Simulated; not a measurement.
Run report: NiSi$_{2}$, single-point calculation

- system: NiSi$_{2}$ (Fm-3m, 3 atoms in the cell)
- method: DFT PBEsol, scalar-relativistic, plane waves, PAW, spin-polarised

The structure derives from an entry of the Crystallography Open Database. Figures and captions count atoms from 1; the log counts them from 0 in places.

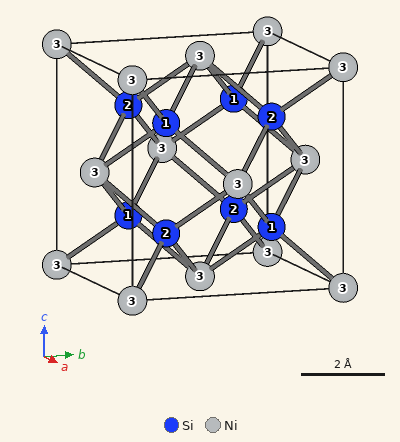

Figure 1. The input geometry (ball-and-stick view of the cell 4 times as large as that of the calculation, set on its symmetry axes, seen slightly off an axis; atoms are numbered from 1 in the order of the input). An atom can appear more than once, as a periodic image.

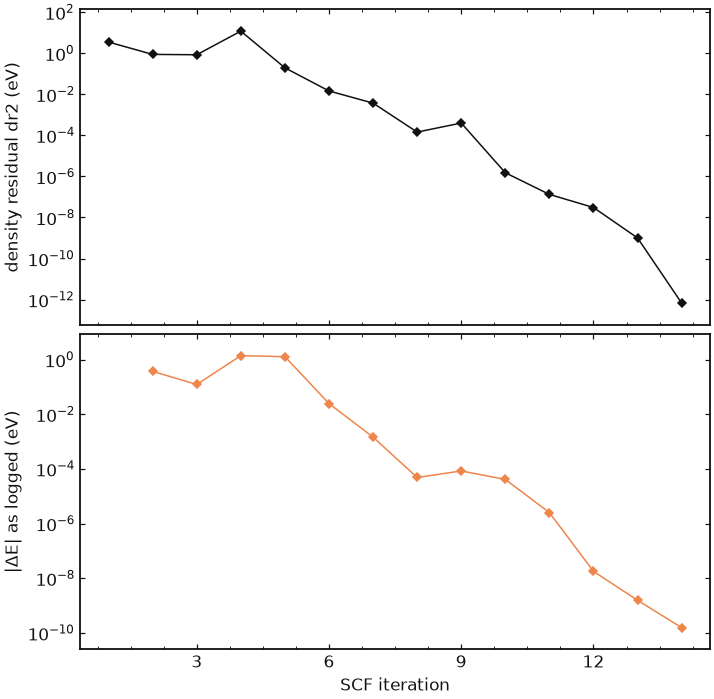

Figure 2. Convergence of the self-consistent field: density residual dr2 and size of the energy change against the SCF iteration. The residual falls unevenly and jumps up by a factor of two or more 2 times on the way down.

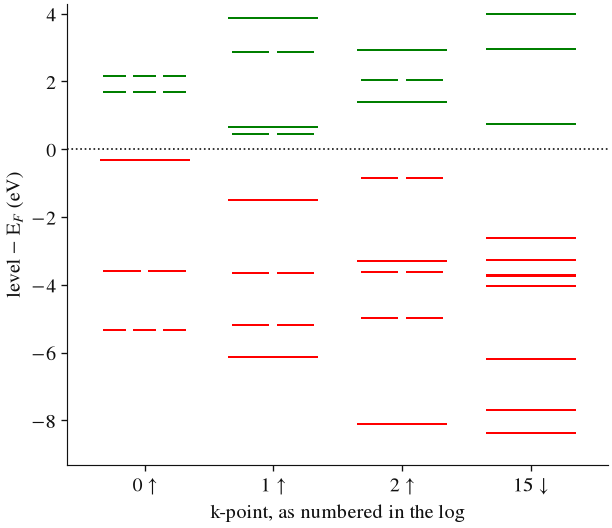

Figure 3. Kohn–Sham levels near the Fermi level (dotted) at the few k-points that the log prints; levels within 0.02 eV of each other stand side by side. The system is metallic on the full mesh.

The input that produced these results follows, with the program's output.

## Input file
```yaml
crystal:
  lattice:
    - [0.0, 2.6975, 2.6975]
    - [2.6975, 0.0, 2.6975]
    - [2.6975, 2.6975, 0.0]
  atoms:
    - { symbol: Si, position: [0.25, 0.25, 0.25] }
    - { symbol: Si, position: [0.75, 0.75, 0.75] }
    - { symbol: Ni, position: [0.0, 0.0, 0.0], spin: 2.0 }
basis:
  ecutwfc: 420
kpoints:
  mp_grid: { grid: [6, 6, 6] }
hamiltonian:
  xc: pbesol
scf:
  occupations: { method: gaussian, width: 0.1 }
  lower_state_search: "off"
output:
  forces: true
  stress: true
  eigenvalues: true
  populations: true
magnetization:
  spin_polarized: true
```

Run as:
```bash
dft run input.yaml --threads 2 --pin off --max-ram 5120MiB --backend cpu --events-out ev --progress --plain --runs-dir out
```

## What the program printed
```
Engine: dft, x86_64-unknown-linux-gnu
Pseudopotentials: kind: paw
Pseudopotential: Si, paw, valence charge 4, recommended cutoff 420 eV (normal), Si.paw
Pseudopotential: Ni, paw, valence charge 18, recommended cutoff 420 eV (normal), Ni.paw
Functional definition: PBEsol
  exchange = pbesol_x
  correlation = pbesol_c
Crystal: 3 atoms, lattice volume = 39.257 Å³
Basis set: ecut = 420 eV, 749 PW (Γ), exchange–correlation on 54×54×54 points (8 copies of the dense FFT grid, shifted against one another)
Bands: 18, of which v1, the nominal top of the filled ones, is band 13 counted from 1 (12 counted from 0)
Symmetry: 48 space group operations
Space group: Fm-3m (ITA 225), of the structure as read, at distance tolerance 3.4e-5 Å
Magnetic group: BNS 225.116 (UNI 1618), of the structure as read, at distance tolerance 3.4e-5 Å
k-points: 16 of 216
Non-local potential: Si, projectors of the file, l = 0: 2, l = 1: 2, l = 2: 2
Non-local potential: Ni, projectors of the file, l = 0: 3, l = 1: 2, l = 2: 3, l = 3: 1
PAW form: soft (Blöchl's): semilocal exchange-correlation on the pseudo side does not see the compensation charge
PAW frozen core: Si, regenerated for the run's functional, and the local potential with it (the file was generated under x = pbe(κ = 0.804, μ = 0.2195149727645171), c = pbe(β = 0.06672455060314922))
PAW frozen core: Ni, regenerated for the run's functional, and the local potential with it (the file was generated under x = pbe(κ = 0.804, μ = 0.2195149727645171), c = pbe(β = 0.06672455060314922))
PAW one-centre angular grid: Si, 110 points (default); XC on 64 Gauss nodes
PAW one-centre angular grid: Ni, 590 points (default); XC on 64 Gauss nodes
Initial density: superposition of atomic densities (chi_scale 0.1, normalization cell)
Starting moments: Σ|m| = 2 μB on 1 of 3 sites
Initial wavefunctions: pseudopotential atomic-orbital guess
Functional: x = pbesol(κ = 0.804, μ = 0.12345679012345678), c = pbesol(β = 0.046)
SCF iter   1: F=—  HF=-7049.415777 eV  |F-HF|=—  |Δ(HF+E_count)|=         —  Δρ=1.54e-1 (↑8.60e-2 ↓1.54e-1)  dr2=3.49e0  dr2_m=4.96e0  M=0.225 μB ∫|m|=0.506 μB  β_m=0.30  ethr=3.10e-3  ⟨swp⟩=5.2  Hψ=2765  notcnv=0
preconditioner: auto → Kerker (q_TF=auto, 2.547 Å⁻¹)  [metal: Δε(μ)=0.016 eV  Ē_g=9.591 eV  σ=0.100 eV  W_gap=0.09  n_scr=14 (ndim 8)  ℏωp=25.1 eV  f_vac=0.000  D(μ)=1.21/eV (n_scr^D=14)]
spin=Collinear: Kerker preconditioning applied to the charge; magnetization (m = ρ↑ − ρ↓) channel mixes plain (no charge-response kernel on spin).
SCF iter   2: F=—  HF=-7049.046271 eV  |F-HF|=—  |Δ(HF+E_count)|=   3.70e-1  Δρ=1.25e-1 (↑1.25e-1 ↓9.78e-2)  dr2=8.75e-1  dr2_m=4.29e0  M=0.291 μB ∫|m|=0.656 μB  β_m=0.30  ethr=3.10e-3  ⟨swp⟩=2.2  Hψ=1145  notcnv=0  defer=20
Mixer restart at iter 2: flushing history
spin-set hold released at iteration 2 (the charge has settled, or the pull on large starting moments outlasts its swing): the magnetisation degrees of freedom join the quasi-Newton model from the next iteration; the mixer history was flushed
SCF iter   3: F=—  HF=-7049.169605 eV  |F-HF|=—  |Δ(HF+E_count)|=   1.23e-1  Δρ=9.84e-2 (↑8.02e-2 ↓9.84e-2)  dr2=8.41e-1  dr2_m=2.79e0  M=0.187 μB ∫|m|=0.506 μB  β_m=0.65  ethr=3.10e-3  ⟨swp⟩=2.3  Hψ=867  notcnv=0  defer=20
SCF iter   4: F=—  HF=-7050.563124 eV  |F-HF|=—  |Δ(HF+E_count)|=    1.39e0  Δρ=1.35e-1 (↑1.35e-1 ↓8.66e-2)  dr2=1.19e1  dr2_m=2.17e-1  M=0.044 μB ∫|m|=0.267 μB  β_m=0.22  ethr=3.10e-3  ⟨swp⟩=3.2  Hψ=1371  notcnv=0  defer=19  recentre
SCF iter   5: F=—  HF=-7049.287262 eV  |F-HF|=—  |Δ(HF+E_count)|=    1.28e0  Δρ=4.94e-2 (↑4.94e-2 ↓4.08e-2)  dr2=1.94e-1  dr2_m=6.96e-1  M=0.130 μB ∫|m|=0.320 μB  β_m=0.46  ethr=3.10e-3  ⟨swp⟩=2.5  Hψ=1380  notcnv=0  defer=19
SCF iter   6: F=—  HF=-7049.311859 eV  |F-HF|=—  |Δ(HF+E_count)|=   2.46e-2  Δρ=7.43e-3 (↑7.43e-3 ↓2.54e-3)  dr2=1.45e-2  dr2_m=7.19e-3  M=0.030 μB ∫|m|=0.075 μB  β_m=0.70  ethr=7.47e-4  ⟨swp⟩=2.5  Hψ=1196  notcnv=0  defer=20
SCF iter   7: F=—  HF=-7049.313307 eV  |F-HF|=—  |Δ(HF+E_count)|=   1.45e-3  Δρ=1.98e-3 (↑1.98e-3 ↓1.34e-3)  dr2=3.72e-3  dr2_m=8.99e-5  M=0.007 μB ∫|m|=0.014 μB  β_m=0.85  ethr=5.58e-5  ⟨swp⟩=2.0  Hψ=800  notcnv=0  defer=20
SCF iter   8: F=—  HF=-7049.313259 eV  |F-HF|=—  |Δ(HF+E_count)|=   4.86e-5  Δρ=3.39e-4 (↑3.06e-4 ↓3.39e-4)  dr2=1.44e-4  dr2_m=3.43e-6  M=0.002 μB ∫|m|=0.002 μB  β_m=0.92  ethr=1.43e-5  ⟨swp⟩=1.7  Hψ=649  notcnv=0  defer=20
SCF iter   9: F=—  HF=-7049.313342 eV  |F-HF|=—  |Δ(HF+E_count)|=   8.39e-5  Δρ=6.37e-4 (↑5.58e-4 ↓6.37e-4)  dr2=3.98e-4  dr2_m=5.83e-7  M=0.000 μB ∫|m|=0.001 μB  β_m=0.92  ethr=5.53e-7  ⟨swp⟩=2.0  Hψ=836  notcnv=0  defer=20
SCF iter  10: F=—  HF=-7049.313301 eV  |F-HF|=—  |Δ(HF+E_count)|=   4.12e-5  Δρ=6.33e-5 (↑2.90e-5 ↓6.33e-5)  dr2=1.51e-6  dr2_m=1.17e-7  M=-0.000 μB ∫|m|=0.000 μB  β_m=0.96  ethr=5.53e-7  ⟨swp⟩=2.2  Hψ=753  notcnv=0  defer=20
SCF iter  11: F=—  HF=-7049.313299 eV  |F-HF|=—  |Δ(HF+E_count)|=   2.52e-6  Δρ=2.86e-5 (↑2.86e-5 ↓7.08e-6)  dr2=1.33e-7  dr2_m=1.08e-7  M=-0.000 μB ∫|m|=0.000 μB  β_m=0.98  ethr=5.81e-9  ⟨swp⟩=2.3  Hψ=856  notcnv=0  defer=20
iter 12 did not close the SCF: its close was put off for a magnetic moment that had not settled (scf_convergence_deferred on its scf_iter line)
SCF iter  12: F=-7049.313299 eV  HF=-7049.313299 eV  |F-HF|=2.31e-8  |Δ(HF+E_count)|=   1.78e-8  Δρ=1.23e-5 (↑1.23e-5 ↓2.09e-6)  dr2=3.06e-8  dr2_m=1.81e-8  M=-0.000 μB ∫|m|=0.000 μB  β_m=0.99  ethr=3.85e-10  ⟨swp⟩=7.3  Hψ=2543  notcnv=0
iter 13 did not close the SCF: its close was put off for a magnetic moment that had not settled (scf_convergence_deferred on its scf_iter line)
SCF iter  13: F=-7049.313299 eV  HF=-7049.313299 eV  |F-HF|=6.41e-10  |Δ(HF+E_count)|=   1.55e-9  Δρ=2.54e-6 (↑2.54e-6 ↓7.76e-7)  dr2=1.01e-9  dr2_m=9.55e-10  M=-0.000 μB ∫|m|=0.000 μB  β_m=1.00  ethr=1.18e-10  ⟨swp⟩=2.1  Hψ=1638  notcnv=0
SCF iter  14: F=-7049.313299 eV  HF=-7049.313299 eV  |F-HF|=0.00e0  |Δ(HF+E_count)|=  1.55e-10  Δρ=5.69e-8 (↑5.34e-8 ↓5.69e-8)  dr2=6.80e-13  dr2_m=8.72e-13  M=-0.000 μB ∫|m|=0.000 μB  ethr=3.87e-12  ⟨swp⟩=1.1  Hψ=1379  notcnv=0
WARN: the starting moments were not kept: the SCF closed with an absolute magnetisation of 8.1e-7 μB, where they sum to 2 μB in size (1 site). That is at most 0.1 of that sum. Measured as dr2_m measures the in/out step, that magnetisation stands 4.9e-13 eV from none, at or under the dr2_threshold of 1.0e-7 eV: it is no larger than a step whose dr2_m would equal this threshold. The system may hold no moment; this SCF shows only that its start led to no more than that. To try another start: raise the starting moments (crystal.atoms[].spin, magnetization.per_species, magnetization.initial_magnetization, or on a non-collinear deck that types none of these the spinor_matrix: blocks that start its atoms; where the total moment is fixed, keep their sum and leave initial_magnetization as it is; typed ones take the place of any that the run laid by itself, positive ones on a crystal's lanthanoids without a Hubbard term where scf.initial_density.shell_occupations: [] is typed) or, if the notice of its spin-set hold's release reads "site moments contracting" or "site moments show no strong build", lengthen the hold (scf.mixing.spin_hold: { on: { confirm: 4 } }). Each may lead to a state that holds a moment. A second SCF, from the converged charge density, with the starting moments and any scf.initial_density.shell_occupations laid on it anew, would have followed, and was not run: the deck does not ask for one (magnetization.retry_lost_moments is false, the default). To let it run, set magnetization.retry_lost_moments: true and run the deck again, where that key's refused combinations let it; where memory then withholds it, that run's warning says so.
SCF 1 converged in 14 iterations: F = -7049.313299 eV  dr2 = 6.80e-13
  greatest PAW one-centre occupation: 1.001 electrons in one spin orbital (limit 2), on the Ni atom at site 2 (counted from 0), in its partial waves of l = 1
SCF converged after 14 iterations
Magnetization: -0.0000 μB (13.0000 up, 13.0000 down)
Absolute magnetization: 0.0000 μB (∫|ρ↑−ρ↓|, with the PAW one-centre terms)
Spin contamination: 0.0000 ħ² per cell (⟨S²⟩ above its minimum at these occupations)
Per-site moments (μB) at R_I (Å): [(-1.3761784045872844e-7, 0.9636427047672658), (-1.3761784036781372e-7, 0.9636427047672658), (-3.6601742109331334e-7, 0.9636427047672658)]
Free energy (F): -7049.313299 eV
Harris-Foulkes:  -7049.313299 eV  (|F-HF|=0.00e0)
Internal energy: -7049.306475 eV  (E = F + TS)
E sigma→0 (E₀):  -7049.309887 eV
Entropy (-TS):   -0.006824 eV (-2.275 meV/atom)
Fermi energy:    13.355969 eV
--- Per-component energies (eV) ---
  E_band       = -342.988284
  E_kinetic    = 371.463275
  E_local      = -4898.956385  (includes V_loc(G=0)·N_el)
  E_nonlocal   = 681.125739
  E_hartree    = 2117.374567
  E_xc         = -198.474445
  E_vxc        = -209.189608  (∫ρ·V_xc dr)
  E_paw        = -2589.097142  (= ΣΔE_a)
  E_vpaw       = -522.180880  (= ΣTr[D̂ρ^β])
  E_aug_tail   = 0.000454  (compensation charges beyond the density's cutoff)
  E_ewald      = -2533.002948
  E_core_change = 0.260410  (= ΣΔE_core)
  E_smearing   = -0.006824  (= −TS)
  E_closure    = -0.000000  (closes the sum)
  Σ components = -7049.313299   (vs F -7049.313299, Δ=0.00e0)
--- Forces (eV/Å), atoms counted from 1 ---
  atom   1  Si    -0.00000000    -0.00000000    -0.00000000
  atom   2  Si     0.00000000    -0.00000000     0.00000000
  atom   3  Ni    -0.00000000     0.00000000    -0.00000000
  max |Σ_I F_I| component: 3.70e-17 eV/Å
--- Stress (GPa, compression-positive) ---
        0.123109      -0.000000       0.000000
       -0.000000       0.123109       0.000000
        0.000000       0.000000       0.123109
  P = ⅓ Tr σ = 0.1231 GPa (1.231 kbar)
--- Band table (eV; the first three rows and the last of 32) ---
  k-point 0 ↑: bands = ["-91.0306", "-51.5772", "-51.5772", "-51.5772", "-0.6408", "8.0374", "8.0374", "8.0374", "9.7572", "9.7572", "13.0498", "15.0394", "15.0394", "15.0394", "15.5083", "15.5083", "15.5083", "17.9972"]
  k-point 1 ↑: bands = ["-91.0306", "-51.5774", "-51.5772", "-51.5772", "-0.2279", "7.2401", "8.1612", "8.1612", "9.6939", "9.6939", "11.8591", "13.8147", "13.8147", "14.0147", "16.2316", "16.2316", "17.2421", "17.6883"]
  k-point 2 ↑: bands = ["-91.0306", "-51.5779", "-51.5773", "-51.5773", "0.9789", "5.2531", "8.3863", "8.3863", "9.7316", "9.7316", "10.0718", "12.5198", "12.5198", "14.7531", "15.4036", "15.4036", "16.2929", "20.0318"]
  k-point 15 ↓: bands = ["-91.0306", "-51.5780", "-51.5777", "-51.5775", "3.8275", "4.9801", "5.6648", "7.1633", "9.3078", "9.6239", "9.6609", "10.0930", "10.7324", "14.1064", "16.3031", "17.3490", "20.4671", "21.7103"]
--- Löwdin populations: 3 sites ---
  site symbol       q [e]    m [muB]
     0     Si      4.0692    -0.0000
     1     Si      4.0692    -0.0000
     2     Ni     17.4938    -0.0000
  spilling = 0.014148 (of n_electrons = 26.000000)
```

## File populations.tsv
```
# site	symbol	l	j	q_up	q_dn
# orbitals = lowdin
# n_electrons = 26.000000
# spilling = 0.014148
0	Si	0_3S	-	0.651209	0.651209
0	Si	1_3P	-	1.383373	1.383373
1	Si	0_3S	-	0.651209	0.651209
1	Si	1_3P	-	1.383373	1.383373
2	Ni	0_3S	-	0.991818	0.991818
2	Ni	0_4S	-	0.293919	0.293919
2	Ni	1_3P	-	2.997471	2.997471
2	Ni	2_3D	-	4.463703	4.463703
```

## Summary

```json
{"quantity": "outcome", "value": "converged"}
{"quantity": "space group (tolerance 0.01 Å)", "value": "Fm-3m (225)"}
{"quantity": "electrons treated", "value": "26"}
{"quantity": "free energy", "value": "−7049.3133 eV"}
{"quantity": "Fermi energy", "value": "13.356 eV"}
{"quantity": "gap on the k-point mesh", "value": "none (metallic)"}
{"quantity": "net moment of the cell", "value": "0.00 μB"}
{"quantity": "integrated absolute moment", "value": "0.00 μB"}
{"quantity": "pressure", "value": "0.12 GPa"}
{"quantity": "largest force (length of the vector)", "value": "under 0.001 eV/Å"}
{"quantity": "hardware", "value": "2 threads of Intel Xeon (Sapphire Rapids), 32 GiB of memory available, shared host"}
{"quantity": "wall time", "value": "1.7 s (CPU time 2.6 s)"}
{"quantity": "peak memory", "value": "0.33 GiB"}
```

## Remarks

The program warns: starting moments were lost or changed.
